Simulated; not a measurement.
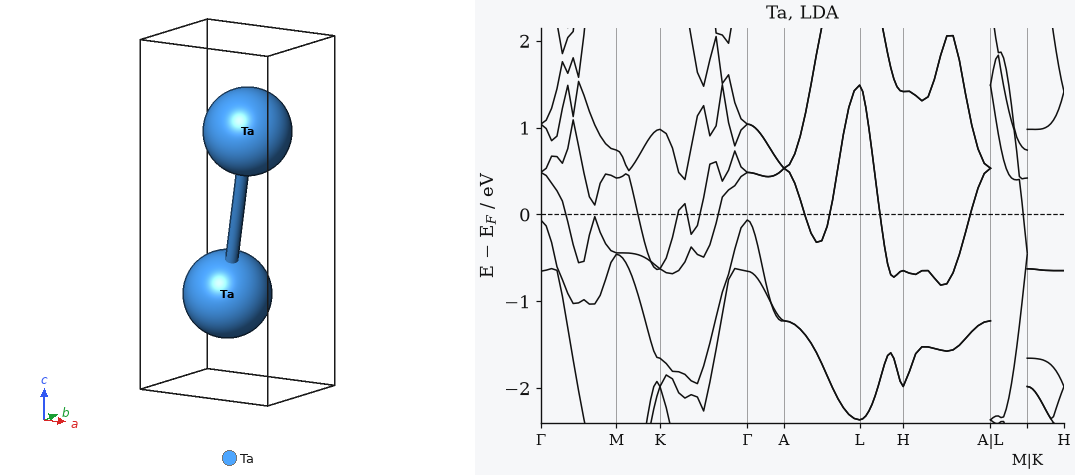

Band structure, beside the structure. Energies are counted from the Fermi level.

Structure: hcp Ta, space group P6_3/mmc (No. 194), 2 atoms in the cell; a = 2.900 Å, c = 5.166 Å (hexagonal axes).

Computed with an electronic-structure code: LDA, built-in PAW, no spin polarisation, no spin-orbit coupling, 6×6×3 k mesh, 420 eV cutoff, Fermi-Dirac smearing of 0.05 eV.

Does this material conduct, going by its bands?

Answer. A metal: bands cross the Fermi level along this path.

Which levels at H lie nearest to the Fermi level?

Answer. At H the nearest levels lie 0.65 eV below and 1.42 eV above the Fermi level.

The k mesh is coarse (spacing up to 0.42 Å⁻¹), so the values aren't converged. Spin-orbit coupling is left out, which matters for Ta. The PAW data sets were made with another functional. The cell is at −12 GPa in this functional. This isn't the form of Ta at room conditions, which is bcc. Bands are joined in order of energy, so crossings between the computed points show as kinks or gaps.

Time and hardware: the LDA band structure behind this (2 atoms in its input) needed 1.9 s of wall time on 2 threads of Arm Neoverse V1, with a peak memory of 0.28 GiB. The host was shared with other jobs. The program was a development build.
